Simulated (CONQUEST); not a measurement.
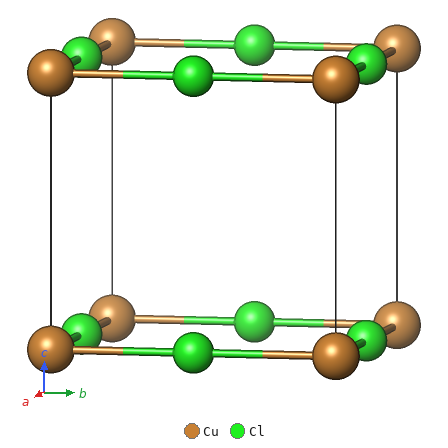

System: CuCl₂, space group P4/mmm (No. 123). The picture shows the conventional cell.

Structure:
```cif
data_structure
_symmetry_space_group_name_H-M 'P 1'
_symmetry_Int_Tables_number 1
_cell_length_a 4.3177
_cell_length_b 4.5206
_cell_length_c 4.5206
_cell_angle_alpha 90.000
_cell_angle_beta 90.000
_cell_angle_gamma 90.000
_cell_volume 88.24
loop_
_atom_site_label
_atom_site_type_symbol
_atom_site_fract_x
_atom_site_fract_y
_atom_site_fract_z
_atom_site_occupancy
Cu1 Cu 0.00000 0.00000 0.00000 1
Cl1 Cl 0.00000 0.50000 0.00000 1
Cl2 Cl 0.00000 0.00000 0.50000 1
```

How it was computed, with CONQUEST 1.3: DFT in numerical atomic orbitals with pseudopotentials, no spin polarisation; energies at scaled volumes of the given cell, shape and fractions fixed, counted from the fit's minimum, third-order Birch-Murnaghan fit. Level: PBEsol.

k mesh 6×6×6; occupations Fermi–Dirac; smearing width 0.05 eV; potentials PseudoDojo NC PBEsol; program settings basis DZP, grid points 48,48,48.

Predict the energy and pressure against volume. The volume takes the values 27.65, 28.24, 28.82, 29.41, 30.00, 30.59, 31.18 Å³/atom.

A third-order Birch–Murnaghan fit gives V0 = 28.93 Å³/atom, B0 = 38.4 GPa and B′ = 5.3. The energy is 7.52 meV/atom at volume 27.65 Å³/atom and 17.82 meV/atom at 31.18 Å³/atom; the lowest computed point is at volume 28.82 Å³/atom (0.12 meV/atom), in a single well. The pressure falls from 2.03 GPa at volume 27.65 Å³/atom to −2.33 GPa at 31.18 Å³/atom, and changes sign near 28.95 Å³/atom.

```
volume (Å³/atom)  energy (meV/atom)  pressure (GPa)
           27.65               7.52            2.03
           28.24               2.08            0.94
           28.82               0.12            0.15
           29.41               0.88           -0.58
           30.00               4.32           -1.27
           30.59              10.17           -1.85
           31.18              17.82           -2.33
```

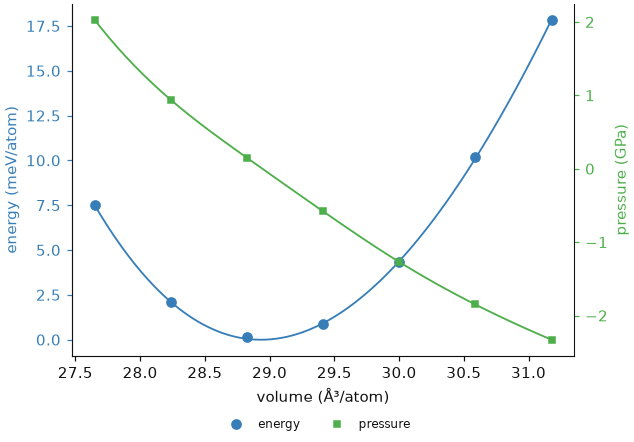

Caveats: the atomic fractions, and in a volume scan the shape, are frozen while scaling, which makes layered, chain and framework solids too stiff.

Time and hardware: the PBEsol equation of state behind this took 2.8 min on one thread of Intel Xeon 6975P-C (Granite Rapids). The host was shared with other jobs.
